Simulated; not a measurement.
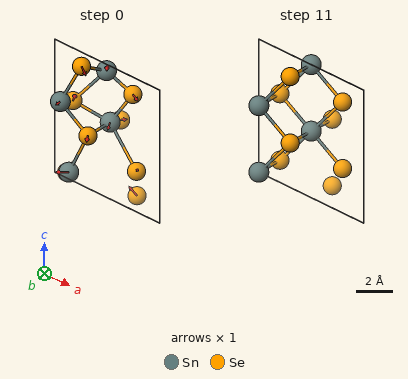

The structure of a crystal of SnSe₂ (set up in P1) before (left) and after (right) a relaxation, at one scale. The red arrows give the displacements, at their true length.

Style: ball-and-stick. Shown: the cell of the calculation, along the b axis.

Case: all atoms moved at random, sigma 0.4 Å for each component; relaxed back.

Computed with DFT PBE+D3(BJ), scalar-relativistic, plane waves, PAW. (plane-wave cutoff 420 eV; k-point mesh 4 × 4 × 4; occupations gaussian; smearing width 0.03 eV; no spin polarisation; cell and atoms relaxed; force threshold 0.01 eV/Å; at most 80 steps)

What changed between the two?

After 9 accepted moves (11 points after the start) the energy has fallen by 23.777 eV per cell of the calculation. The largest force component goes from 25 to 0.0014 eV/Å. Pressure: 35.36 GPa at the start and 0.01 GPa at the end. At 2 points the geometry stayed and the basis and grid were re-selected for the new cell (energy shift of 0.3 meV per cell of the calculation at most each time). The atom that moves furthest is a Sn atom (0.92 Å along [−3 −3 −1]). Largest moves by element: Sn 0.92 Å, Se 0.89 Å. The lattice vectors keep their values. Near-neighbour distances that change, for instance: Se–Sn 4.035 → 2.730 Å, Se–Se 2.809 → 3.882 Å, Se–Se 2.921 → 3.882 Å, Se–Sn 1.826 → 2.730 Å. New near contacts form, among them: Se–Sn (4.03 → 2.73 Å). Among the angles between lasting bonds that change: Se–Sn–Se 137.4° → 180.0°, Se–Sn–Se 124.5° → 89.4°, Se–Sn–Se 125.6° → 90.6°. The space group (tolerance 0.01 Å) goes from P1 (No. 1) to P-3m1 (No. 164). The run took 30 min on 2 threads of Arm Neoverse N1, with other jobs on the host, peak memory 1.4 GiB.
